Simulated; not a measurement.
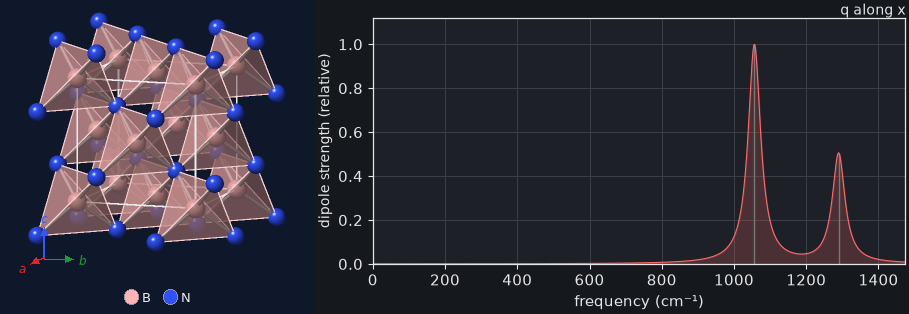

Method: optical phonons of an insulator on the approach to the zone centre along x, y and z with the field of polar modes, imaginary frequencies are negative; plane waves with PAW datasets. Level: PBE, no spin polarisation.

```
    setting     value
wave cutoff    420 eV
     k mesh  12×12×12
occupations     fixed
   pressure     9 GPa
```

Structure:
```
B N
1.0
     0.00000    1.79839    1.79839
     1.79839    0.00000    1.79839
     1.79839    1.79839    0.00000
B N
1 1
Cartesian
  0.0000 0.0000 0.0000
  2.6976 2.6976 2.6976
```

**Figure.** Polar optical modes, transverse and longitudinal, approaching the zone centre along x for BN, space group F-43m (No. 216). Lines are broadened by Lorentzians of 42 cm⁻¹ full width; the spectrum is scaled to its strongest line. The conventional cell is drawn beside the plot.

The transverse (TO, twofold) lines lie at 1056.4 and the longitudinal (LO) ones at 1289.6 cm⁻¹, the same along x, y and z by the cubic symmetry.

Input file:
```
crystal:
  lattice:
    - [0.0, 1.7983857217, 1.7983857217]
    - [1.7983857217, 0.0, 1.7983857217]
    - [1.7983857217, 1.7983857217, 0.0]
  atoms:
    - { symbol: B, position: [0.0, 0.0, 0.0] }
    - { symbol: "N", position: [0.75, 0.75, 0.75] }
basis:
  ecutwfc: 420
kpoints:
  mp_grid: { grid: [12, 12, 12] }
hamiltonian:
  xc: pbe
scf:
  occupations: { method: fixed }
output:
  eigenvalues: true
phonons:
  method: dfpt
  dielectric: true
  rigid_motions: translations
  eigenvectors: true
```

Command:
```bash
dft run input.yaml --threads 1 --pin off --max-ram 3072MiB --backend cpu --events-out ev --progress --plain --runs-dir out
```

Run time: the PBE phonon run behind this took 4.8 s (wall time) on one thread of AMD EPYC 9R45 (Zen 5), with a peak memory of 0.42 GiB. The host was shared, so the time is rough. The program was a development build.
